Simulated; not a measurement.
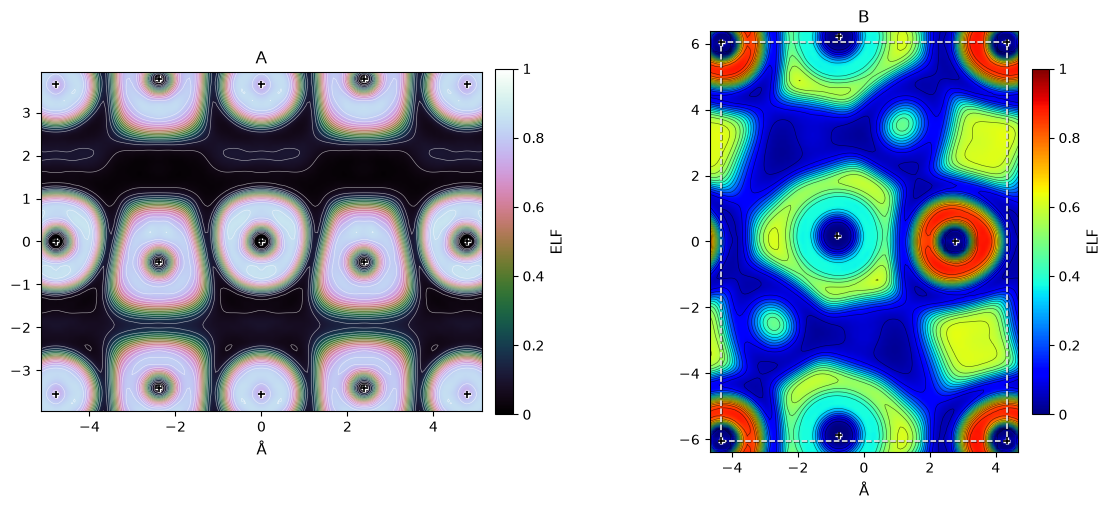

The ELF of 2 systems, each on a plane through atoms (crosses mark nuclei in the plane).

All numbers below come from an electronic-structure code, DFT, r2SCAN+rVV10, plane waves, PAW.

System 1: Ba2Pb, the (011) plane of the conventional cell. Space group Pnma; a cell that goes back to a database of computed crystals (as listed there, or changed since), not necessarily the ambient phase; started from the database structure prototype, which need not be the ambient phase.

System 2: SrHfN2, the (100) plane of the conventional cell. Space group Pmmn; started from the II-IV-N2 ordering on rocksalt lattice prototype, which need not be the ambient phase.

Match each panel to its system.

Answer. Panel A is system 2, SrHfN2: the plane holds Sr, N and Hf. Sr–N (2.44 Å): the ELF peaks at about 0.80 in the valence shell of N, 0.7 Å from its nucleus, and drops to about 0.10 between the two atoms: a closed-shell, largely ionic contact. Panel B is system 1, Ba2Pb: the plane holds Ba and Pb. Ba–Pb (3.58 Å): the ELF is about 0.20 at the midpoint and 0.10 at its lowest between the atoms: no localised pair shows between them.

Timing: of two timed runs behind this (r2SCAN+rVV10 relaxation; inputs of 8 to 12 atoms), the shorter took 1.8 min of wall time and the longer 4 min, on 4 threads of Arm Neoverse V1. The hosts were shared, so the times are rough. The program was a development build.
